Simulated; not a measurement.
System: Ga3BAs3 (slab).

Input file:

```
crystal:
  lattice:
    - [4.0010046536, 0.0, 0.0]
    - [-2.0005023268, 3.4649716707, 0.0]
    - [0.0, 0.0, 26.3503148948]
  atoms:
    - { symbol: As, position: [0.0, 0.0, 0.3225767903] }
    - { symbol: Ga, position: [0.3333333333, 0.6666666667, 0.3535707901] }
    - { symbol: As, position: [0.3333333333, 0.6666666667, 0.4465527895] }
    - { symbol: Ga, position: [0.6666666667, 0.3333333333, 0.4755227794] }
    - { symbol: As, position: [0.6666666667, 0.3333333333, 0.5731777138] }
    - { symbol: Ga, position: [0.0, 0.0, 0.6001331471] }
    - { symbol: B, position: [0.3333333333, 0.6666666667, 0.5637009449], spin: 1.0 }
basis:
  ecutwfc: 420
kpoints:
  mp_grid: { grid: [9, 9, 1] }
hamiltonian:
  xc: pbesol
scf:
  occupations: { method: gaussian, width: 0.05 }
output:
  forces: true
  eigenvalues: true
  populations: true
  write_density: true
  write_potential: true
  elf: true
  volumetric_format: npy
magnetization:
  spin_polarized: true
relax:
  adjacent_minimum: "off"
  f_tol: 0.03
  max_steps: 70
  constraints: [{ sites: [0, 1, 2] }]
efield:
  axis: 3
  dipole_correction: true
  ramp_width: 0.04
```

Launched as:

```sh
dft run input.yaml --threads 2 --pin off --max-ram 5120MiB --backend cpu --events-out ev --progress --plain --runs-dir out
```

The fields are those of the run's last geometry, not of the input's.

Relaxed with some atoms or directions held in place (force components of up to 0.3 eV/Å remain); the program warned that a starting moment wasn't kept; spin-polarised, but the moments vanished.

Theory: DFT PBEsol, scalar-relativistic, plane waves, PAW.

Q: Predict the valence pseudo-density and electron localisation function between the atoms.

A: Ga–As (2.45 Å): ρ is about 0.48 e/Å³ halfway, with its minimum of 0.43 e/Å³ about 1.1 Å from Ga; the ELF peaks at about 0.75 between the atoms.

Q: Does the calculation make it a metal, or give it a gap?

A: It is metallic or semimetallic at this level of theory: no gap opens.

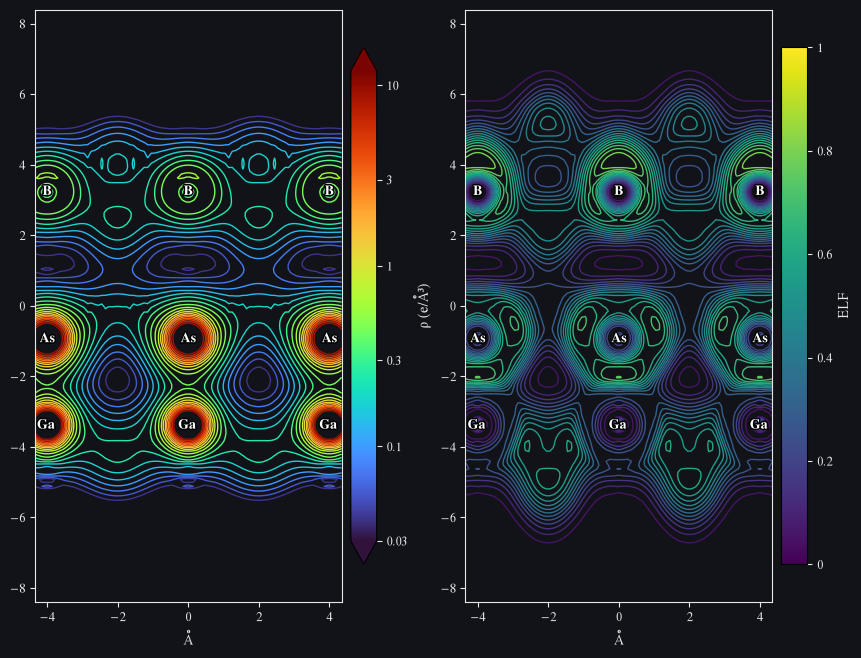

Computed valence pseudo-density and electron localisation function on the (11̄0) plane of the calculation cell, a cut from vacuum to vacuum, in this order. 

The density is the valence pseudo-density of a PAW calculation; it isn't the true density close to the nuclei.

Run time: the PBEsol relaxation behind this (7 atoms in its input) took 4.4 min of wall time on 2 threads of Intel Xeon 6975P-C (Granite Rapids), with a peak memory of 0.88 GiB. The host was shared with other jobs. The program was a development build.
